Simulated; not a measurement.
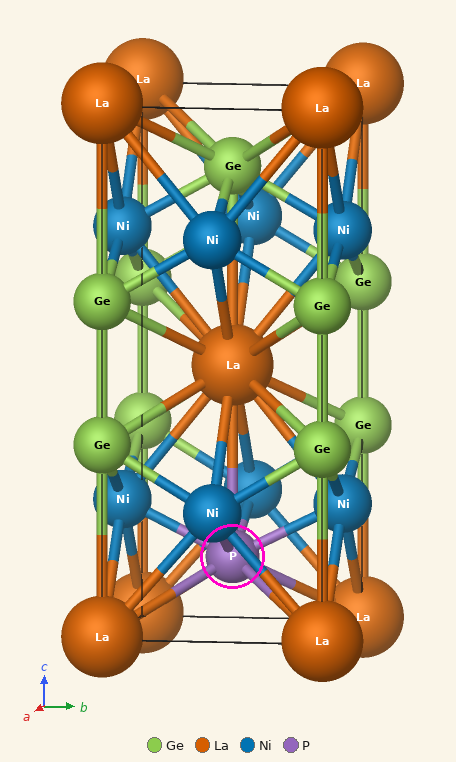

Drawn in the ball-and-stick manner and seen slightly off an axis. Lines trace the edges of the conventional unit cell.

Treated as bonds: Ge–Ge up to 2.78 Å, Ge–La up to 4.07 Å, Ge–Ni up to 3.02 Å, La–Ni up to 3.64 Å, La–P up to 4.08 Å, Ni–P up to 3.00 Å (cut-off distances).

Question: Which compound is drawn?

Answer: La2Ni4Ge3P. The cell holds 2 La, 4 Ni, 3 Ge, 1 P, counting shared atoms by their share.

Question: Give the crystal system and centring.

Answer: Primitive tetragonal.

Question: Name the space group.

Answer: P4mm (No. 99).

Question: How do the bonded atoms link up through the crystal?

Answer: The bonds build a three-dimensional framework.

The structure comes from a structure listed in the Materials Project, with elements exchanged, so it need not be a known form of the compound. Atoms and cell were optimised with DFT PBE, scalar-relativistic, plane waves, PAW.

Timing: the PBE cell relaxation behind this (10 atoms in its input) needed 3.9 min of wall time on 8 threads of Arm Neoverse V1, with a peak memory of 1.5 GiB. The host was shared, and the program was a development build.
